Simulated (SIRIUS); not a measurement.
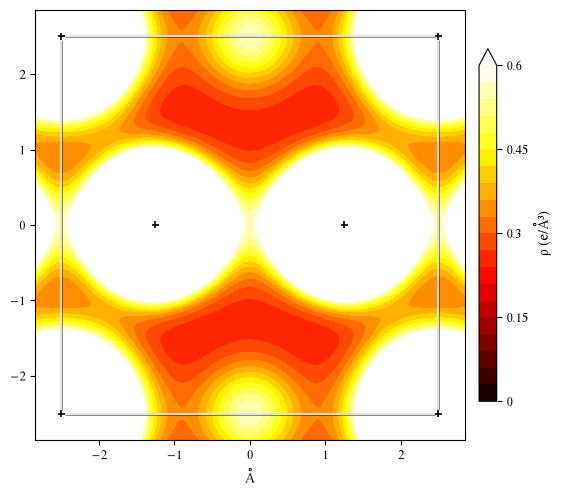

The electron density on a plane through atoms (crosses mark nuclei in the plane).

Computed with Kohn-Sham DFT of a periodic cell, PBEsol, all-electron FP-LAPW (SIRIUS 7.12.0).

Candidates:
A. HfN, a = 3.19 Å, b = 3.19 Å, c = 3.19 Å, α = 60.00°, β = 60.00°, γ = 60.00°. Space group P1; not relaxed (largest force 1.4 eV/Å).
B. CsSnI$_{3}$, a = 6.21 Å, b = 6.21 Å, c = 6.21 Å, α = 90.00°, β = 90.00°, γ = 90.00°. Space group Pm-3m.
C. Mo$_{3}$Ir, a = 5.00 Å, b = 5.00 Å, c = 5.00 Å, α = 90.00°, β = 90.00°, γ = 90.00°. Space group Pm-3n; a cell that goes back to a database of computed crystals (as listed there, or changed since), not necessarily the ambient phase.

Question: Which candidate gave the map?

Answer: Candidate C: Mo$_{3}$Ir on the (010) plane of the conventional cell, which holds Ir and Mo. Mo–Mo (2.50 Å): ρ at the midpoint is about 0.56 e/Å³. Mo–Ir (2.80 Å): ρ is about 0.37 e/Å³ halfway.

Cost: 3 timed runs behind this (PBEsol single point; inputs of 2 to 8 atoms) took 9.7 to 16 min of wall time each, on one thread of Arm Neoverse V1 or Arm Neoverse V2. The hosts were shared with other jobs.
